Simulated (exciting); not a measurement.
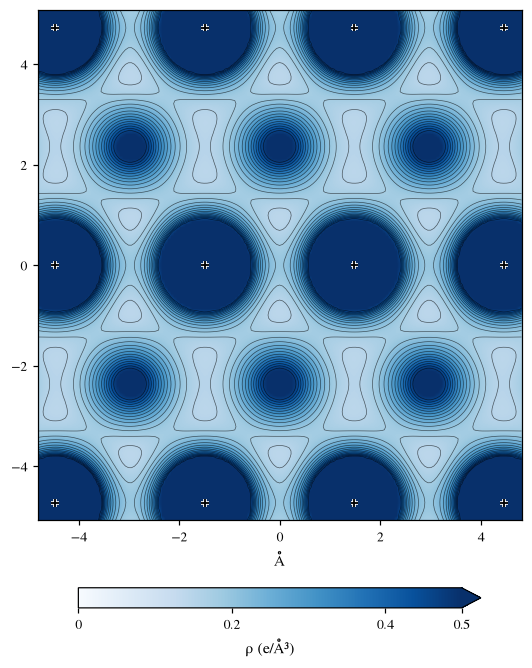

The total electron density on a plane through atoms (crosses mark nuclei in the plane).

Theory: Kohn-Sham DFT of a periodic cell, PBE, all-electron LAPW+lo, shipped species files in exciting sodium.

Candidates:
A. HfN, a = 4.91 Å, b = 4.91 Å, c = 4.91 Å, α = 90.00°, β = 90.00°, γ = 90.00°. Space group F-43m; a cell that goes back to a database of computed crystals (as listed there, or changed since), not necessarily the ambient phase.
B. Ge, a = 2.98 Å, b = 5.19 Å, c = 4.73 Å, α = 90.00°, β = 90.00°, γ = 90.00°. Space group Cmcm; a cell that goes back to a database of computed crystals (as listed there, or changed since), not necessarily the ambient phase.

Which system is this?

Candidate B: Ge on the (010) plane of the conventional cell, which holds Ge. Ge–Ge (2.98 Å): ρ is about 0.2 e/Å³ halfway.

Timing: of two timed runs behind this (PBE single point; inputs of 2 atoms), the shorter took 5.8 min of wall time and the longer 7.3 min, on one thread of Arm Neoverse V2. Launch command: `OMP_NUM_THREADS=1 exciting_smp`. The hosts were shared with other jobs, which can slow a run.
